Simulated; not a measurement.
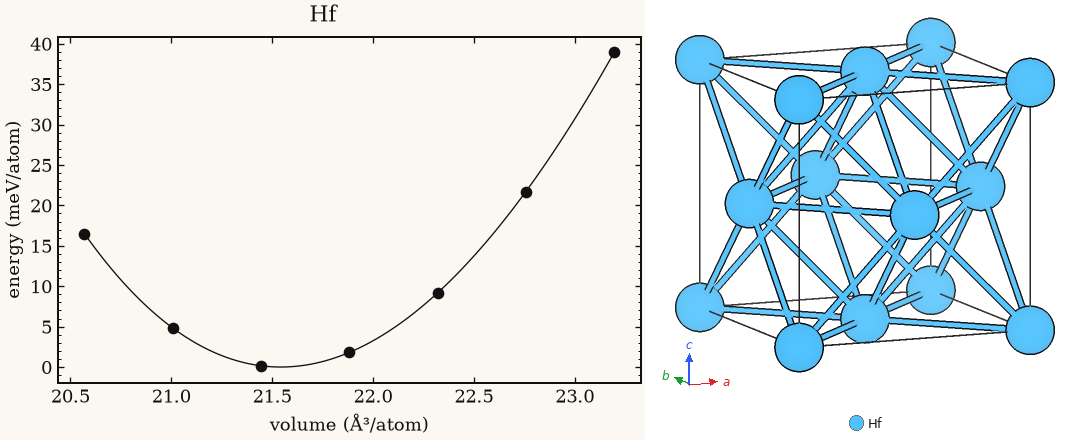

Plotted: energy against volume for Hf, space group Fm-3m (No. 225). The conventional cell is drawn beside the plot.

Structure:
```xyz
1
Lattice="0.0000 2.2200 2.2200 2.2200 0.0000 2.2200 2.2200 2.2200 0.0000" Properties=species:S:1:pos:R:3 pbc="T T T"
Hf    0.0000    0.0000    0.0000
```

Method: plane-wave DFT, no spin polarisation; energies at scaled volumes of the given cell, shape and fractions fixed, counted from the fit's minimum, third-order Birch-Murnaghan fit. Level: PBEsol.

- k mesh: 10×10×10
- occupations: Fermi–Dirac
- smearing width: 0.05 eV
- potentials: built-in PAW
- wave cutoff: 420 eV
- density cutoff: 1680 eV

This calculation gives: equilibrium volume 21.54 Å³/atom and bulk modulus 111 GPa.

Now the level changes from PBEsol to LDA. How do these quantities change?

The equilibrium volume falls from 21.54 to 20.77 Å³/atom (−3.6 %) and the bulk modulus rises from 111 to 121 GPa (+9.0 %).

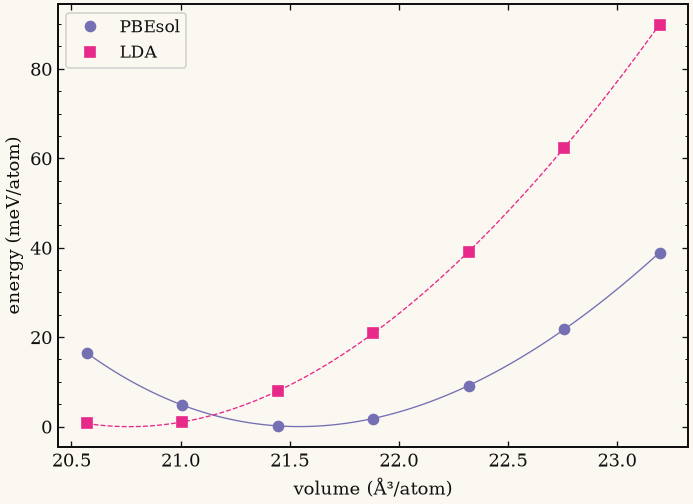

The two results together.

V0 and the bulk modulus come from third-order Birch–Murnaghan fits.

Wall times: PBEsol single point (7 runs), 1.2 to 1.6 s each; LDA single point (7 runs), 1.1 to 1.5 s each; LDA equation of state, 9.1 s; PBEsol equation of state, 9.4 s. They ran on 2 threads of Arm Neoverse N1. Each time covers all that its run computed. The hosts were shared, so the times are rough. The program was a development build.
